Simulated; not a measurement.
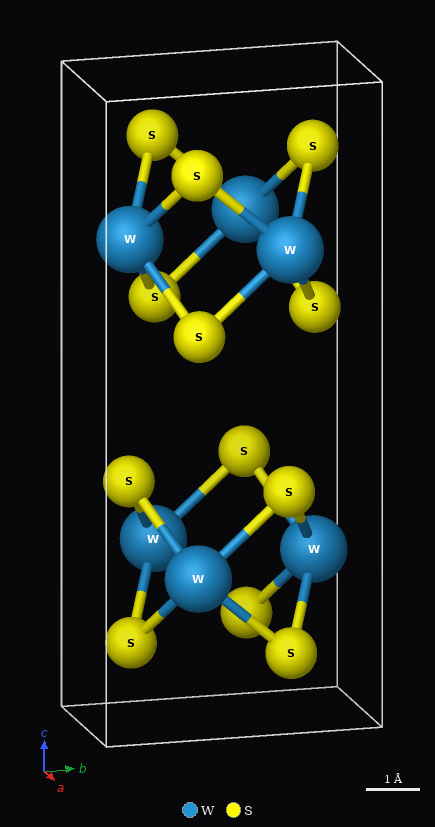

A ball-and-stick rendering, viewed slightly off an axis. Atoms at the boundary of the conventional unit cell (the box) are drawn once for each face, edge or corner they touch.

Cell: a = 3.15 Å, b = 5.45 Å, c = 12.69 Å, α = 90.00°, β = 90.00°, γ = 90.00°.

What ratio of elements does the structure have?

WS$_{2}$. The cell holds 4 W, 8 S, counting shared atoms by their share.

State the lattice type.

Base-centred monoclinic.

Name the space group.

C2/c (No. 15), with W on 4e and S on 8f.

Describe the bonded network.

The contacts within bonding distance build WS2 layers parallel to (001).

The structure was taken from a structure as deposited in the Crystallography Open Database. The cell was then strained or its atoms displaced on purpose. The program was used for an electronic-structure calculation on it.

At this level of theory the cell isn't at rest (forces up to 0.8 eV/Å), so its distances can differ from those at equilibrium, the more so the softer the solid.

Time and hardware: the PBEsol single point behind this (6 atoms in its input) took 6.4 s of wall time on 2 threads of Intel Xeon Platinum 8488C (Sapphire Rapids), with a peak memory of 0.59 GiB. The host was shared, so the time is rough. The program was a development build.
